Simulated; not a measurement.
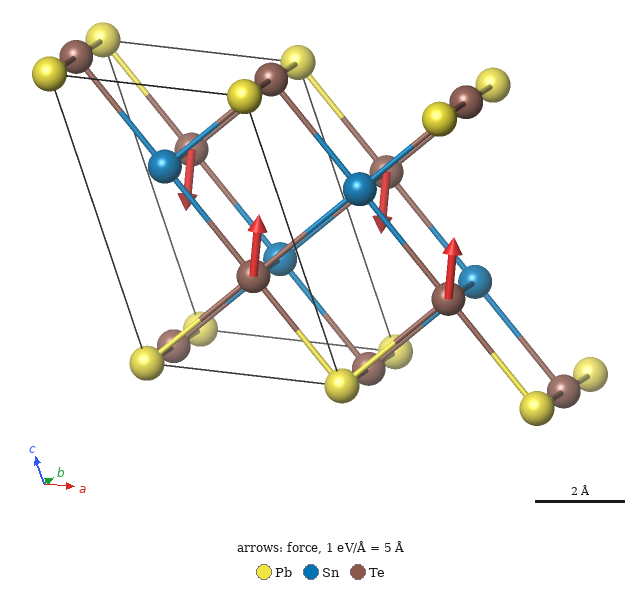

Starting geometry of a crystal of Sn2Te3Pb (set up in Immm) with the computed forces as red arrows. Style: ball-and-stick. Shown: the cell of the calculation, repeated 2 × 1 × 1 with one cell outlined, from a free direction.

Case: 1 of 3 Sn sites taken by Pb, cell and atoms relaxed.

Method: DFT PBEsol, scalar-relativistic, plane waves, PAW.

Input
```yaml
crystal:
  lattice:
    - [0.0, 3.1696168083, -3.1696168083]
    - [6.3392336165, 0.0, 0.0]
    - [-3.1696168083, -6.3392336165, -3.1696168083]
  atoms:
    - { symbol: Pb, position: [1.0, 0.0, 1.0] }
    - { symbol: Sn, position: [0.3333333333, 0.3333333333, 0.6666666667] }
    - { symbol: Sn, position: [0.6666666667, 0.6666666667, 0.3333333333] }
    - { symbol: Te, position: [0.0, 0.5, 0.0] }
    - { symbol: Te, position: [0.3333333333, 0.8333333333, 0.6666666667] }
    - { symbol: Te, position: [0.6666666667, 0.1666666667, 0.3333333333] }
basis:
  ecutwfc: 420
kpoints:
  mp_grid: { grid: [8, 8, 8] }
hamiltonian:
  xc: pbesol
scf:
  occupations: { method: gaussian, width: 0.01 }
output:
  forces: true
  stress: true
  eigenvalues: true
relax:
  adjacent_minimum: "off"
  f_tol: 0.015
  max_steps: 60
  cell: { stress_tol: 0.15 }
```

Launched with:
```bash
dft run input.yaml --threads 1 --pin off --max-ram 2560MiB --backend cpu --events-out ev --progress --plain --runs-dir out
```

### Is this structure relaxed? If not, where do the atoms go?

It isn't relaxed: the largest force vector, on Te atoms, is 0.28 eV/Å. The atoms end up moving mostly along the starting forces (cosine between the two patterns 0.96). After 2 accepted moves (3 points after the start) the energy has fallen by 18.3 meV per cell of the calculation. The largest force component goes from 0.2 to 0.0033 eV/Å. Pressure: 0.13 GPa at the start and −0.02 GPa at the end. The SCF was repeated once at an unchanged geometry on a basis and grid sized afresh for the cell, which shifted the energy by 0.1 meV per cell of the calculation at most. The largest moves relative to the cell, 0.066 Å, are those of Te5 and Te6. Te5 goes along [−1 −1 −2]. Largest moves by element: Te 0.066 Å, Sn 0.018 Å. Pb stays in place. Cell: a 4.483 → 4.485 Å (+0.1 %), b 6.339 → 6.341 Å (0.0 %), c 7.764 → 7.770 Å (+0.1 %). Volume +0.2 %. Among the contacts that change: Pb1–Te5 3.170 → 3.219 Å, Sn2–Te6 3.170 → 3.138 Å, Sn2–Te4 3.170 → 3.159 Å. Among the angles between lasting bonds that change: Te5–Sn2–Te5 180.0° → 176.9°, Sn3–Te6–Sn3 180.0° → 176.9°. The space group stays Immm (No. 71).

Timing: the PBEsol cell relaxation behind this (6 atoms in its input) took 4.1 min on one thread of Arm Neoverse V2, with a peak memory of 0.91 GiB. The host was shared, and the program was a development build.
